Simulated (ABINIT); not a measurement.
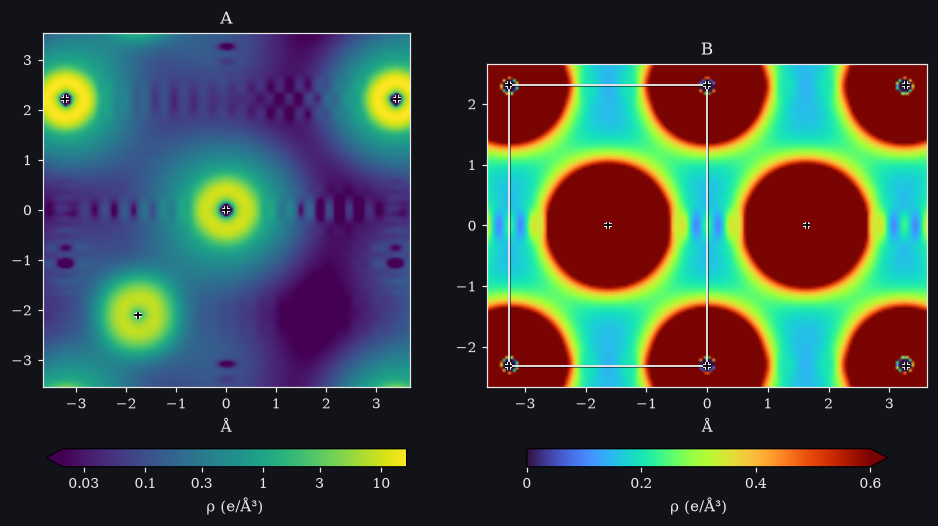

The valence pseudo-density of 2 systems, each on a plane through atoms (crosses mark nuclei in the plane).

Theory: Kohn-Sham DFT of a periodic cell, PBEsol, PseudoDojo NC SR PBEsol v0.4.1 standard in ABINIT 10.8.3.

System 1: InPd, the (011) plane of the conventional cell. Space group Pm-3m; a cell that goes back to a database of computed crystals (as listed there, or changed since), not necessarily the ambient phase; computed pressure about −3 GPa in this cell.

```xyz
2
Lattice="3.2719 0.0000 0.0000 0.0000 3.2719 0.0000 0.0000 0.0000 3.2719" Properties=species:S:1:pos:R:3 pbc="T T T"
In    0.0000    0.0000    0.0000
Pd    1.6359    1.6359    1.6359
```

System 2: TiTeSe, the (110) plane of the conventional cell. Space group P1; a cell that goes back to a database of computed crystals (as listed there, or changed since), not necessarily the ambient phase; not relaxed (largest force 0.8 eV/Å); computed pressure about −3 GPa in this cell.

> Match each panel to its system.

Panel A is system 2, TiTeSe: the plane holds Te, Se and Ti. Ti–Te (2.75 Å): ρ is about 0.37 e/Å³ halfway. Panel B is system 1, InPd: the plane holds In and Pd. In–Pd (2.83 Å): ρ is about 0.26 e/Å³ halfway.

Wall-clock times: PBEsol band structure (2 atoms), 57 s on one thread of AMD EPYC 9R45 (Zen 5); PBEsol single point (3 atoms), 34 min on one thread of Intel Xeon Platinum 8259CL (Skylake/Cascade Lake). Launch command: `abinit run.abi > log 2>&1`. The times give a sense of scale, and aren't a controlled comparison. The hosts were shared, so the times are rough.
